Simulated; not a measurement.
Cu: several calculations on one system

## 1. A change

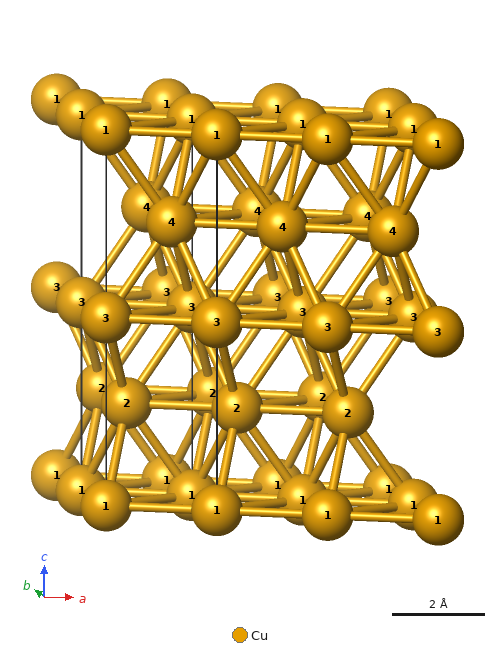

Reference structure: a symmetric starting cell of Cu. A ball-and-stick model of the cell of the calculation, repeated 3 × 2 × 1 with one cell outlined, seen slightly off an axis.

These are results of DFT PBEsol, scalar-relativistic, plane waves, PAW, not measurements. Set-up: plane-wave cutoff 420 eV; k-point mesh 18 × 18 × 6; occupations gaussian; smearing width 0.1 eV; no spin polarisation.

The variant: The cell is strained by +10.7 % along c and +1.7 % across it (volume +14.6 %), the atoms keeping their fractional coordinates. No relaxation follows. The starting cell wasn't computed here and needn't be at equilibrium, so the pressure needn't be due to the change alone.

Q: What is the effect?

A: The pressure is −16.2 GPa (not all of it need come from the change, since the unchanged cell can be under pressure at this level too). The principal stresses (compression positive) are −22.0 GPa along c and −13.4 GPa across it. All forces vanish by symmetry. Among the bonded contacts that change: Cu–Cu 2.530 → 2.575 to 2.728 Å. The space group stays P6_3/mmc (No. 194).

The changed structure in the same view:

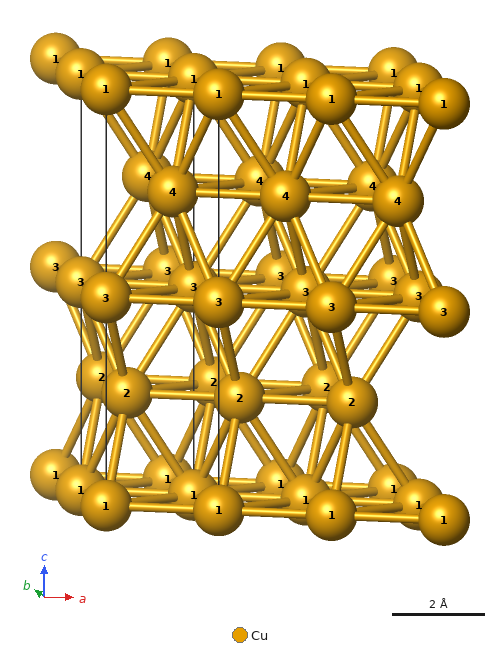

## 2. A change

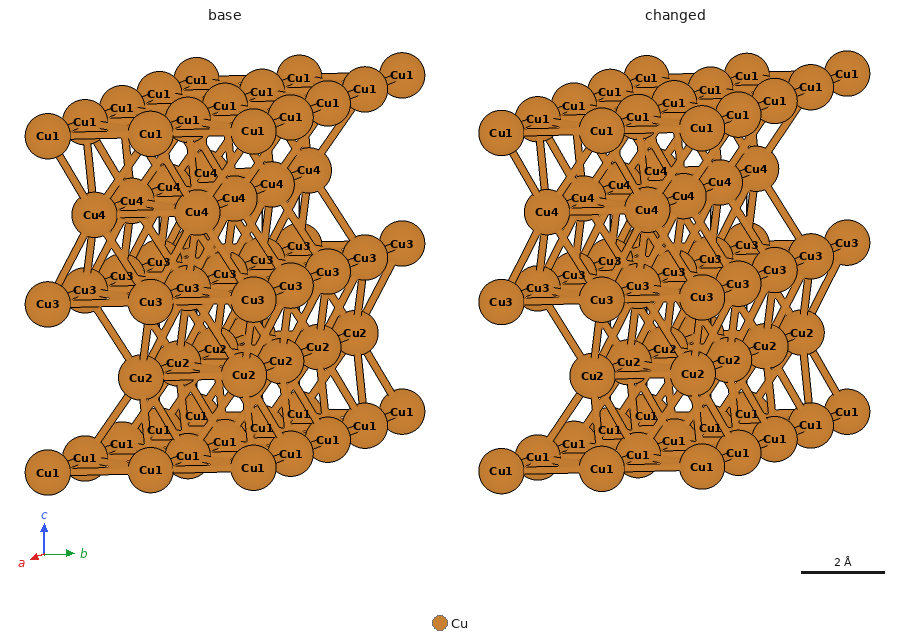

Left: a symmetric starting cell of Cu. Right: the same structure after one change, at the same scale. The picture is a ball-and-stick view of the cell of the calculation, repeated 4 × 2 × 1 with one cell outlined, seen slightly off an axis.

Method: DFT LDA, scalar-relativistic, plane waves, PAW. Set-up: plane-wave cutoff 420 eV; k-point mesh 18 × 18 × 6; occupations gaussian; smearing width 0.1 eV; no spin polarisation.

### What was changed?

The cell is strained by +0.6 % along c and −2.4 % across it (volume −4.3 %), the atoms keeping their fractional coordinates. No relaxation follows. The starting cell wasn't computed here and needn't be at equilibrium, so the pressure needn't be due to the change alone.

### What does the change do?

The pressure is −1.1 GPa (not all of it need come from the change, since the unchanged cell can be under pressure at this level too). The principal stresses (compression positive) are −5.0 GPa along c and 0.8 GPa across it. All forces vanish by symmetry. Near-neighbour distances before and after: Cu–Cu 2.530 → 2.469 to 2.519 Å. The space group stays P6_3/mmc (No. 194).

## 3. Distortion

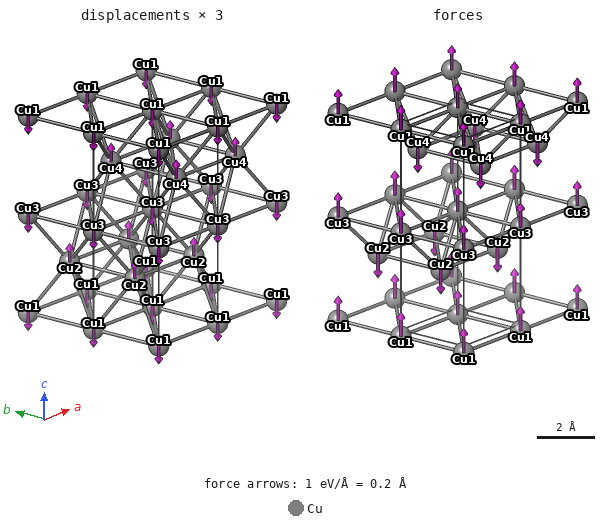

Left: a symmetric starting cell of Cu, with purple arrows for the displacements applied to it (without the part that the change of the cell carries along). Right: the displaced structure with the computed forces. Besides, the cell is strained by +5.3 % along c and −3.7 % across it (volume −2.4 %). Style: ball-and-stick. Shown: the cell of the calculation, repeated 2 × 2 × 1 with one cell outlined, from a free direction.

These are results of an electronic-structure code, DFT PBEsol, scalar-relativistic, plane waves, PAW, not measurements. Settings: plane-wave cutoff 420 eV; k-point mesh 18 × 18 × 6; occupations gaussian; smearing width 0.1 eV; no spin polarisation.

**Describe the distortion and the response.**

Atoms are displaced by 0.26 Å relative to the cell: Cu2 0.26 Å along +c. No relaxation follows. The starting cell wasn't computed here and needn't be at equilibrium, so the pressure needn't be due to the change alone. The pressure is 34.1 GPa (not all of it need come from the change, since the unchanged cell can be under pressure at this level too). The principal stresses (compression positive) are 39.4 GPa along c and 31.5 GPa across it. The largest forces, 5.2 eV/Å, act on Cu1, Cu2, Cu3 and Cu4; on Cu2 it points along −c. The forces point straight back along the displacements (cosine −1.00). Some distances before and after: Cu–Cu 2.530 → 2.167 to 3.045 Å. The space group (tolerance 0.01 Å) goes from P6_3/mmc (No. 194) to P6_3mc (No. 186).

## 4. Distortion

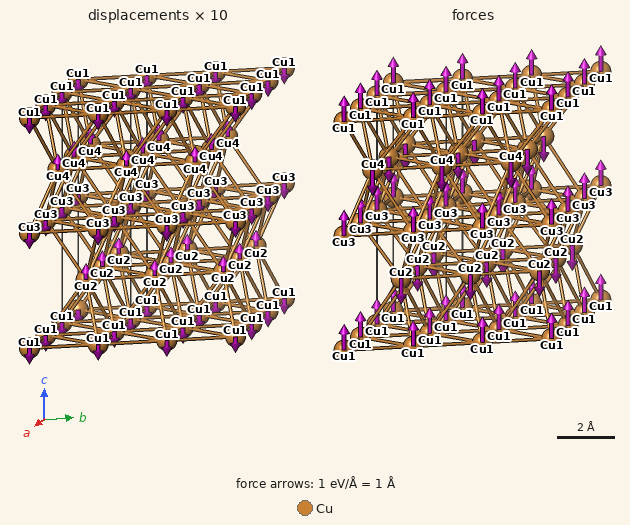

Left: a symmetric starting cell of Cu, with purple arrows for the displacements applied to it (without the part that the change of the cell carries along). Right: the displaced structure with the computed forces. Besides, the cell is strained by −0.8 % along c and +0.7 % across it (volume +0.7 %). The picture is a ball-and-stick view of the cell of the calculation, repeated 3 × 3 × 1 with one cell outlined, seen slightly off an axis.

Computed with DFT PBEsol, scalar-relativistic, plane waves, PAW. (plane-wave cutoff 420 eV; k-point mesh 18 × 18 × 6; occupations gaussian; smearing width 0.1 eV; no spin polarisation)

Describe the distortion and the response.

Atoms are displaced by 0.06 Å relative to the cell: Cu1 0.06 Å along −c. No relaxation follows. The starting cell wasn't computed here and needn't be at equilibrium, so the pressure needn't be due to the change alone. The pressure is −1.4 GPa (not all of it need come from the change, since the unchanged cell can be under pressure at this level too). The principal stresses (compression positive) are 1.4 GPa along c and −2.7 GPa across it. The largest forces, 0.95 eV/Å, act on Cu1, Cu2, Cu3 and Cu4; on Cu4 it points along −c. The forces point straight back along the displacements (cosine −1.00). Among the bonded contacts that change: Cu–Cu 2.530 → 2.427 to 2.621 Å. The space group (tolerance 0.01 Å) goes from P6_3/mmc (No. 194) to P6_3mc (No. 186).

Wall-clock times with 4 atoms in the input: LDA single point, 9 s; PBEsol single point (3 runs), 7.5 to 14 s each. They ran on one thread (processor not recorded). Launch command: `dft run input.yaml --threads 1 --pin off --max-ram 1331MiB --backend cpu --events-out ev --progress --plain --runs-dir out`. Each time covers all that its run computed. The program was a development build.
